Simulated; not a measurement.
One cell, run at 4 values of the k-point mesh.
System: ZrO (Fm-3m, 2 atoms in the cell).
Method: DFT, PBE, all-electron LAPW, scalar-relativistic; cutoff 308.17 eV, Fermi–Dirac smearing of 0.02 eV.
ΔE is the free energy less its value at the densest setting, 14×14×14.
Dashed lines or grey bands mark the tolerance: 1 meV/atom.
Values: 3×3×3, 5×5×5, 8×8×8 and 14×14×14.

Q: How do the results converge (to 1 meV/atom)?

A: The free energy at the last setting but one, 8×8×8, is still more than 1 meV/atom from the densest setting's value, so the scan doesn't show it converged. It is off by 83 meV/atom at 3×3×3, 22 meV/atom at 5×5×5 and 7.9 meV/atom at 8×8×8 (always above it).

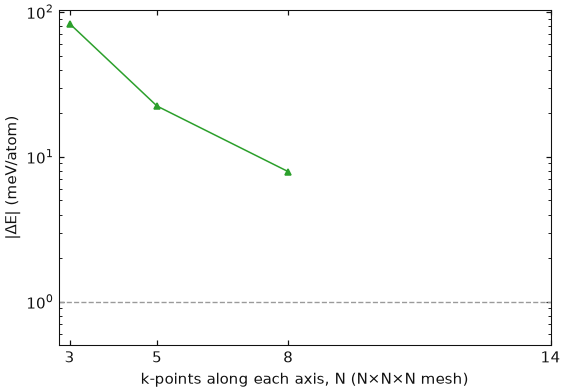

Cost: 4 timed runs behind this (inputs of 2 atoms) needed 1.2 to 11 s of wall time each, on one thread (processor not recorded). The program was a development build.
